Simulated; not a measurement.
# Run report: FeCo₃, single-point calculation

The run: single-point calculation of FeCo₃ (Pm-3m, 4 atoms in the cell). Method and program: DFT PBEsol, scalar-relativistic, plane waves, PAW, spin-polarised.

The structure derives from a Materials Project entry. Figures and captions count atoms from 1; the log counts them from 0 in places.

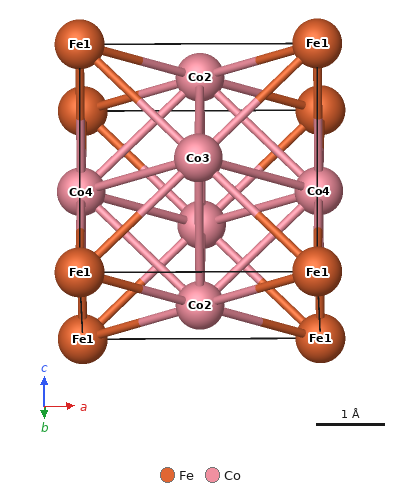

Figure 1. The input geometry (ball-and-stick view of the cell of the calculation, seen at an oblique angle; atoms are numbered from 1 in the order of the input). An atom can appear more than once, as a periodic image.

Input file:
```yaml
crystal:
  lattice:
    - [3.53570262, 0.0, 0.0]
    - [0.0, 3.53570262, 0.0]
    - [0.0, 0.0, 3.53570262]
  atoms:
    - { symbol: Fe, position: [0.0, 0.0, 0.0], spin: 2.89 }
    - { symbol: Co, position: [0.5, 0.5, 0.0], spin: 1.87 }
    - { symbol: Co, position: [0.5, 0.0, 0.5], spin: 1.87 }
    - { symbol: Co, position: [0.0, 0.5, 0.5], spin: 1.87 }
basis:
  ecutwfc: 420
kpoints:
  mp_grid: { grid: [12, 12, 12] }
hamiltonian:
  xc: pbesol
scf:
  occupations: { method: gaussian, width: 0.1 }
output:
  forces: true
  stress: true
  eigenvalues: true
  populations: true
  write_density: true
  write_potential: true
  elf: true
  volumetric_format: npy
magnetization:
  spin_polarized: true
```

Run on 1 thread of Intel Xeon @ 2.50GHz (Skylake/Cascade Lake), 192 GiB of memory available, shared host.

Launch command:
```bash
dft run input.yaml --threads 1 --pin off --max-ram 2560MiB --backend cpu --events-out ev --progress --plain --runs-dir out
```

Log:
```
Engine: dft, x86_64-unknown-linux-gnu
Pseudopotentials: kind: paw
Pseudopotential: Fe, paw, valence charge 16, recommended cutoff 420 eV (normal), Fe.paw
Pseudopotential: Co, paw, valence charge 17, recommended cutoff 420 eV (normal), Co.paw
Functional definition: PBEsol
  exchange = pbesol_x
  correlation = pbesol_c
Crystal: 4 atoms, lattice volume = 44.201 Å³
Basis set: ecut = 420 eV, 847 PW (Γ), exchange–correlation on 48×48×48 points (8 copies of the dense FFT grid, shifted against one another)
Bands: 46, of which v1, the nominal top of the filled ones, is band 34 counted from 1 (33 counted from 0)
Symmetry: 48 space group operations
Space group: Pm-3m (ITA 221), of the structure as read, at distance tolerance 3.5e-5 Å
Magnetic group: BNS 221.92 (UNI 1594), of the structure as read, at distance tolerance 3.5e-5 Å
k-points: 84 of 1728
Non-local potential: Fe, projectors of the file, l = 0: 3, l = 1: 2, l = 2: 3, l = 3: 1
Non-local potential: Co, projectors of the file, l = 0: 3, l = 1: 2, l = 2: 3, l = 3: 1
PAW form: soft (Blöchl's): semilocal exchange-correlation on the pseudo side does not see the compensation charge
PAW frozen core: Fe, regenerated for the run's functional, and the local potential with it (the file was generated under x = pbe(κ = 0.804, μ = 0.2195149727645171), c = pbe(β = 0.06672455060314922))
PAW frozen core: Co, regenerated for the run's functional, and the local potential with it (the file was generated under x = pbe(κ = 0.804, μ = 0.2195149727645171), c = pbe(β = 0.06672455060314922))
PAW one-centre angular grid: Fe, 590 points (default); XC on 64 Gauss nodes
PAW one-centre angular grid: Co, 590 points (default); XC on 64 Gauss nodes
Initial density: superposition of atomic densities (chi_scale 0.1, normalization cell)
Starting moments: Σ|m| = 8.5 μB on 4 of 4 sites
Initial wavefunctions: pseudopotential atomic-orbital guess
Functional: x = pbesol(κ = 0.804, μ = 0.12345679012345678), c = pbesol(β = 0.046)
SCF iter   1: F=—  HF=-19727.340457 eV  |F-HF|=—  |Δ(HF+E_count)|=         —  Δρ=8.43e-2 (↑7.65e-2 ↓8.43e-2)  dr2=6.07e0  dr2_m=2.67e-1  M=7.268 μB ∫|m|=7.466 μB  β_m=0.30  ethr=3.10e-3  ⟨swp⟩=5.5  Hψ=24728  notcnv=0  defer=159
Mixer restart at iter 1: flushing history
preconditioner: auto → Kerker (q_TF=auto, 2.924 Å⁻¹)  [metal: Δε(μ)=0.001 eV  Ē_g=8.760 eV  σ=0.100 eV  W_gap=0.00  n_scr=18 (ndim 8)  ℏωp=33.0 eV  f_vac=0.000  D(μ)=5.28/eV (n_scr^D=80)]
spin=Collinear: Kerker preconditioning applied to the charge; magnetization (m = ρ↑ − ρ↓) channel mixes plain (no charge-response kernel on spin).
SCF iter   2: F=—  HF=-19725.243893 eV  |F-HF|=—  |Δ(HF+E_count)|=    2.10e0  Δρ=4.23e-2 (↑1.40e-2 ↓4.23e-2)  dr2=4.45e-1  dr2_m=2.65e-1  M=7.763 μB ∫|m|=8.030 μB  β_m=0.34  ethr=3.10e-3  ⟨swp⟩=2.2  Hψ=13151  notcnv=0  defer=776
SCF iter   3: F=—  HF=-19726.176494 eV  |F-HF|=—  |Δ(HF+E_count)|=   9.33e-1  Δρ=2.00e-2 (↑2.00e-2 ↓1.69e-2)  dr2=3.85e-2  dr2_m=1.14e-1  M=7.725 μB ∫|m|=8.059 μB  β_m=0.55  ethr=6.65e-4  ⟨swp⟩=2.0  Hψ=9304  notcnv=0  defer=777
SCF iter   4: F=—  HF=-19727.318069 eV  |F-HF|=—  |Δ(HF+E_count)|=    1.14e0  Δρ=1.68e-2 (↑1.68e-2 ↓1.01e-2)  dr2=1.28e-1  dr2_m=2.45e-2  M=7.577 μB ∫|m|=7.988 μB  β_m=0.78  ethr=5.74e-5  ⟨swp⟩=2.0  Hψ=14806  notcnv=0  defer=776
SCF iter   5: F=—  HF=-19727.681918 eV  |F-HF|=—  |Δ(HF+E_count)|=   3.64e-1  Δρ=9.55e-3 (↑9.55e-3 ↓4.14e-3)  dr2=5.15e-2  dr2_m=3.60e-3  M=7.427 μB ∫|m|=7.899 μB  β_m=0.61  ethr=5.74e-5  ⟨swp⟩=2.0  Hψ=14903  notcnv=0  defer=777
SCF iter   6: F=—  HF=-19727.686185 eV  |F-HF|=—  |Δ(HF+E_count)|=   4.27e-3  Δρ=2.99e-3 (↑2.99e-3 ↓1.53e-3)  dr2=6.07e-3  dr2_m=7.02e-4  M=7.389 μB ∫|m|=7.867 μB  β_m=0.78  ethr=5.74e-5  ⟨swp⟩=2.0  Hψ=13545  notcnv=0  defer=785
SCF iter   7: F=—  HF=-19727.690832 eV  |F-HF|=—  |Δ(HF+E_count)|=   4.65e-3  Δρ=1.32e-3 (↑8.20e-4 ↓1.32e-3)  dr2=1.16e-3  dr2_m=1.40e-4  M=7.375 μB ∫|m|=7.864 μB  β_m=0.82  ethr=9.06e-6  ⟨swp⟩=2.1  Hψ=10722  notcnv=0  defer=783
SCF iter   8: F=—  HF=-19727.691248 eV  |F-HF|=—  |Δ(HF+E_count)|=   4.15e-4  Δρ=5.92e-4 (↑5.92e-4 ↓4.96e-4)  dr2=4.10e-4  dr2_m=3.96e-6  M=7.371 μB ∫|m|=7.864 μB  β_m=0.91  ethr=1.74e-6  ⟨swp⟩=1.7  Hψ=9099  notcnv=0  defer=784
SCF iter   9: F=—  HF=-19727.691234 eV  |F-HF|=—  |Δ(HF+E_count)|=   1.31e-5  Δρ=4.14e-4 (↑9.80e-5 ↓4.14e-4)  dr2=8.15e-5  dr2_m=1.23e-5  M=7.367 μB ∫|m|=7.861 μB  β_m=0.91  ethr=6.13e-7  ⟨swp⟩=2.0  Hψ=10214  notcnv=0  defer=784
SCF iter  10: F=—  HF=-19727.691243 eV  |F-HF|=—  |Δ(HF+E_count)|=   8.74e-6  Δρ=1.55e-4 (↑5.77e-5 ↓1.55e-4)  dr2=1.45e-5  dr2_m=1.17e-6  M=7.366 μB ∫|m|=7.861 μB  β_m=0.96  ethr=1.22e-7  ⟨swp⟩=1.5  Hψ=7965  notcnv=0  defer=784
SCF iter  11: F=—  HF=-19727.691244 eV  |F-HF|=—  |Δ(HF+E_count)|=   1.22e-6  Δρ=1.28e-5 (↑1.00e-5 ↓1.28e-5)  dr2=1.09e-7  dr2_m=6.99e-9  M=7.367 μB ∫|m|=7.861 μB  β_m=0.98  ethr=2.16e-8  ⟨swp⟩=2.0  Hψ=10615  notcnv=0  defer=784
SCF iter  12: F=—  HF=-19727.691244 eV  |F-HF|=—  |Δ(HF+E_count)|=   4.83e-8  Δρ=6.24e-6 (↑2.56e-6 ↓6.24e-6)  dr2=1.15e-8  dr2_m=4.39e-9  M=7.367 μB ∫|m|=7.861 μB  β_m=0.99  ethr=1.63e-10  ⟨swp⟩=2.0  Hψ=12319  notcnv=0  defer=784
SCF iter  13: F=-19727.691244 eV  HF=-19727.691244 eV  |F-HF|=5.26e-9  |Δ(HF+E_count)|=   4.41e-9  Δρ=2.51e-6 (↑1.64e-6 ↓2.51e-6)  dr2=6.09e-9  dr2_m=3.16e-10  M=7.367 μB ∫|m|=7.861 μB  ethr=1.72e-11  ⟨swp⟩=9.6  Hψ=45643  notcnv=0
SCF 1 converged in 13 iterations: F = -19727.691244 eV  dr2 = 6.09e-9
  greatest PAW one-centre occupation: 1.002 electrons in one spin orbital (limit 2), on the Fe atom at site 0 (counted from 0), in its partial waves of l = 1
```

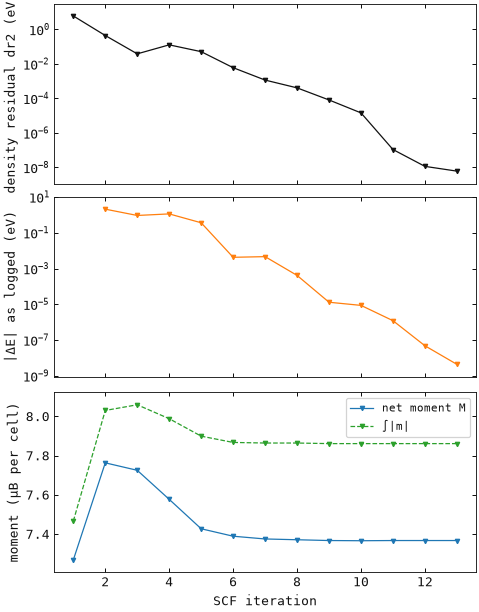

Figure 2. Convergence of the self-consistent field: density residual dr2, size of the energy change and magnetic moment against the SCF iteration. The residual comes down, with one marked jump up, by a factor of about 3, at step 4. The net moment goes from 7.3 to 7.4 μB per cell.

```
SCF converged after 13 iterations
Magnetization: 7.3667 μB (37.1833 up, 29.8167 down)
Absolute magnetization: 7.8626 μB (∫|ρ↑−ρ↓|, with the PAW one-centre terms)
Spin contamination: 0.1158 ħ² per cell (⟨S²⟩ above its minimum at these occupations)
Per-site moments (μB) at R_I (Å): [(2.5915264237036593, 1.0312992107801802), (1.6618038522803786, 1.0312992107801802), (1.6618038522803806, 1.0312992107801802), (1.6618038522803775, 1.0312992107801802)]
Free energy (F): -19727.691244 eV
Harris-Foulkes:  -19727.691244 eV  (|F-HF|=5.26e-9)
Internal energy: -19727.670155 eV  (E = F + TS)
E sigma→0 (E₀):  -19727.680700 eV
Entropy (-TS):   -0.021090 eV (-5.272 meV/atom)
Fermi energy:    18.387688 eV
--- Per-component energies (eV) ---
  E_band       = -956.588384
  E_kinetic    = 1710.485239
  E_local      = -10614.066626  (includes V_loc(G=0)·N_el)
  E_nonlocal   = 1588.225127
  E_hartree    = 4440.855042
  E_xc         = -589.763760
  E_vxc        = -764.152365  (∫ρ·V_xc dr)
  E_paw        = -5783.103445  (= ΣΔE_a)
  E_vpaw       = -1758.796206  (= ΣTr[D̂ρ^β])
  E_aug_tail   = 0.000982  (compensation charges beyond the density's cutoff)
  E_ewald      = -10481.047173
  E_core_change = 0.744459  (= ΣΔE_core)
  E_smearing   = -0.021090  (= −TS)
  E_closure    = -0.000000  (closes the sum)
  Σ components = -19727.691244   (vs F -19727.691244, Δ=0.00e0)
--- Forces (eV/Å), atoms counted from 1 ---
  atom   1  Fe    -0.00000000     0.00000000     0.00000000
  atom   2  Co     0.00000000     0.00000000     0.00000000
  atom   3  Co    -0.00000000    -0.00000000    -0.00000000
  atom   4  Co     0.00000000     0.00000000    -0.00000000
  max |Σ_I F_I| component: 1.11e-28 eV/Å
--- Stress (GPa, compression-positive) ---
       -8.476543       0.000000       0.000000
        0.000000      -8.476543       0.000000
        0.000000       0.000000      -8.476543
  P = ⅓ Tr σ = -8.4765 GPa (-84.765 kbar)
--- Band table (eV; the first three rows and the last of 168) ---
  k-point 0 ↑: bands = ["-77.3066", "-77.2555", "-77.2555", "-69.6634", "-40.7959", "-40.7959", "-40.7959", "-40.6269", "-40.6269", "-40.6269", "-40.5831", "-40.5831", "-40.5831", "-35.8343", "-35.8343", "-35.8343", "9.3912", "13.1054", "13.1054", "13.2410", "13.8283", "13.8283", "13.8283", "15.8213", "15.8213", "15.8213", "16.8662", "16.8662", "17.6232", "17.7079", "17.7079", "17.9860", "17.9860", "17.9860", "18.1951", "18.1951", "18.1951", "20.8100", "20.8100", "20.8100", "27.8876", "27.8876", "28.0095", "32.7926", "32.7926", "32.7926"]
  k-point 1 ↑: bands = ["-77.3059", "-77.2562", "-77.2554", "-69.6635", "-40.7940", "-40.7940", "-40.7927", "-40.6275", "-40.6275", "-40.6271", "-40.5865", "-40.5843", "-40.5843", "-35.8348", "-35.8344", "-35.8344", "9.4830", "13.1341", "13.1552", "13.2809", "13.8591", "13.8638", "13.8638", "15.7834", "15.8500", "15.8500", "16.8316", "16.8792", "17.5872", "17.6631", "17.6843", "17.8035", "17.8035", "17.9861", "18.0765", "18.0765", "18.1951", "20.3528", "21.1290", "21.1290", "27.9039", "27.9757", "28.5260", "32.4530", "32.4530", "32.5180"]
  k-point 2 ↑: bands = ["-77.3036", "-77.2584", "-77.2554", "-69.6634", "-40.7886", "-40.7886", "-40.7832", "-40.6293", "-40.6293", "-40.6275", "-40.5965", "-40.5877", "-40.5877", "-35.8363", "-35.8347", "-35.8347", "9.7551", "13.1927", "13.2980", "13.4085", "13.9497", "13.9704", "13.9704", "15.6737", "15.9361", "15.9361", "16.7324", "16.9178", "17.2936", "17.2936", "17.4674", "17.5333", "17.6313", "17.8957", "17.8957", "17.9864", "18.1953", "19.3100", "21.8812", "21.8812", "27.9557", "28.0204", "29.9736", "31.4147", "31.4147", "31.8524"]
  k-point 83 ↓: bands = ["-75.2555", "-75.2555", "-75.2555", "-66.6595", "-38.9126", "-38.7946", "-38.7946", "-38.7946", "-38.6274", "-38.6274", "-38.5994", "-38.5994", "-38.5994", "-32.9048", "-32.9048", "-32.9048", "14.2281", "14.2281", "14.2281", "14.3235", "17.3552", "17.3552", "17.3552", "17.5058", "17.5058", "17.5058", "17.6859", "17.6859", "18.0191", "18.1625", "18.1625", "18.1625", "19.6398", "19.6398", "19.6398", "20.0913", "20.0913", "20.0913", "20.2112", "20.2112", "25.7152", "25.7152", "25.7152", "25.9849", "39.2732", "39.2732"]
--- Löwdin populations: 4 sites ---
  site symbol       q [e]    m [muB]
     0     Fe     15.7855     2.6420
     1     Co     16.7683     1.6566
     2     Co     16.7683     1.6566
     3     Co     16.7683     1.6566
  spilling = 0.013576 (of n_electrons = 67.000000)
```

File populations.tsv:
```
# site	symbol	l	j	q_up	q_dn
# orbitals = lowdin
# n_electrons = 67.000000
# spilling = 0.013576
0	Fe	0_3S	-	0.993341	0.993819
0	Fe	0_4S	-	0.463007	0.486429
0	Fe	1_3P	-	2.998535	2.998303
0	Fe	2_3D	-	4.758889	2.093185
1	Co	0_3S	-	0.993692	0.993868
1	Co	0_4S	-	0.455545	0.494055
1	Co	1_3P	-	2.998795	2.998486
1	Co	2_3D	-	4.764437	3.069414
2	Co	0_3S	-	0.993692	0.993868
2	Co	0_4S	-	0.455545	0.494055
2	Co	1_3P	-	2.998795	2.998486
2	Co	2_3D	-	4.764437	3.069414
3	Co	0_3S	-	0.993692	0.993868
3	Co	0_4S	-	0.455545	0.494055
3	Co	1_3P	-	2.998795	2.998486
3	Co	2_3D	-	4.764437	3.069414
```

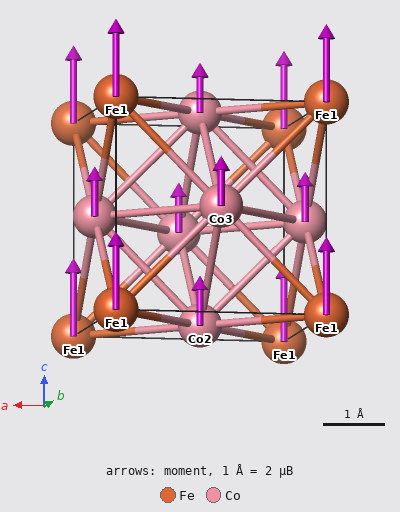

Figure 3. Magnetic moments of the sites as pink arrows (ball-and-stick view of the cell of the calculation, seen at an oblique angle; atoms are numbered from 1 in the order of the input); small moments hardly show. The run is collinear, so the axis drawn is arbitrary. Site moments: Fe1 (2.59 μB); all 3 Co atoms (1.66 μB). They are counted near the atoms and needn't add up to the moment of the cell.

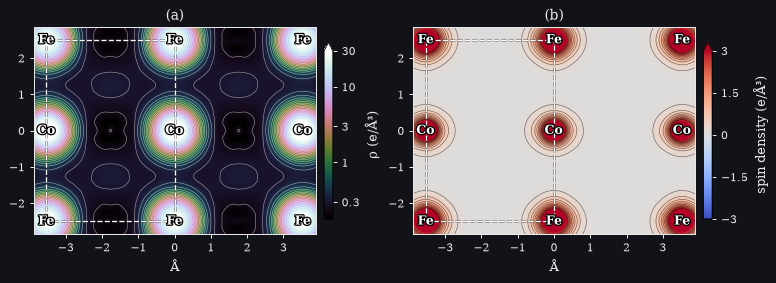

Figure 4. (a) valence pseudo-density; (b) spin density on the (110) plane of the conventional cell. Atoms in the plane: Fe and Co. Fe–Co (2.50 Å): ρ at the midpoint is about 0.34 e/Å³. Away from the nuclei the density in this plane falls to 0.18 e/Å³ at its lowest. The cell of the calculation (4 atoms) carries 7.4 μB net. The fields are those of the smooth PAW valence density.

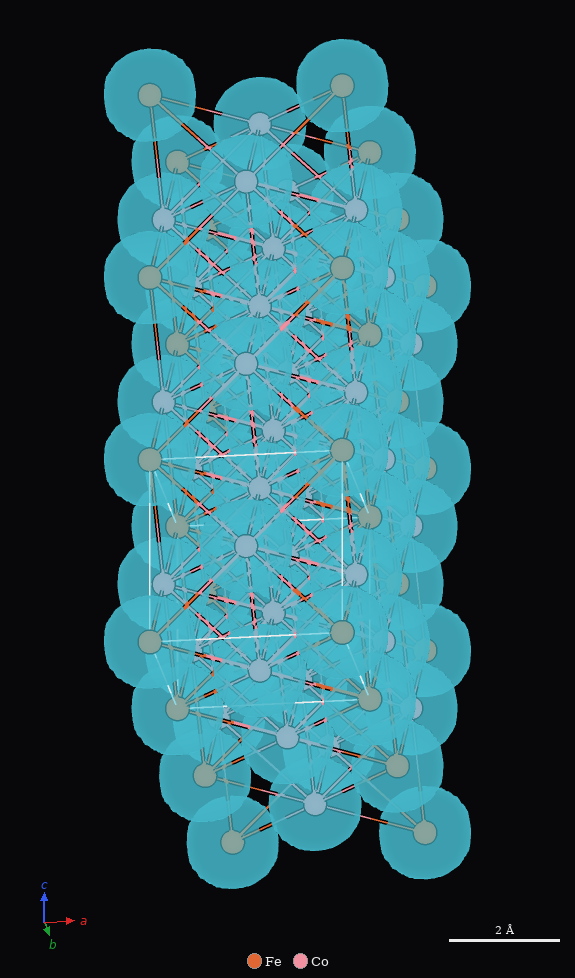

Figure 5. Isosurface of the valence charge density (pseudo) at 0.8 e/Å³ (cyan), seen at an oblique angle. Sticks mark near contacts. The outline is the cell set on symmetry axes. At this value the density breaks into separate islands; it holds about 80 % of the electrons treated as valence (semicore included). It is pinched off along the Fe–Co (2.50 Å) and Co–Co (2.50 Å) contacts. On the grid the lowest density along these lines, outside the cores, is 0.34 e/Å³ (Fe–Co, 2.50 Å) and 0.34 e/Å³ (Co–Co, 2.50 Å).

Results in brief:

| quantity | value |
| --- | --- |
| outcome | converged |
| space group (tolerance 0.01 Å) | Pm-3m (221) |
| electrons treated | 67 |
| free energy | −19727.6912 eV |
| Fermi energy | 18.388 eV |
| gap on the k-point mesh | none (metallic) |
| net moment of the cell | 7.37 μB |
| integrated absolute moment | 7.86 μB |
| pressure | −8.48 GPa |
| largest force (length of the vector) | under 0.001 eV/Å |
| wall time | 41 s |
| peak memory | 0.65 GiB |

The cell is under a tension of 8.5 GPa at this level, so it is not at its volume of zero pressure.
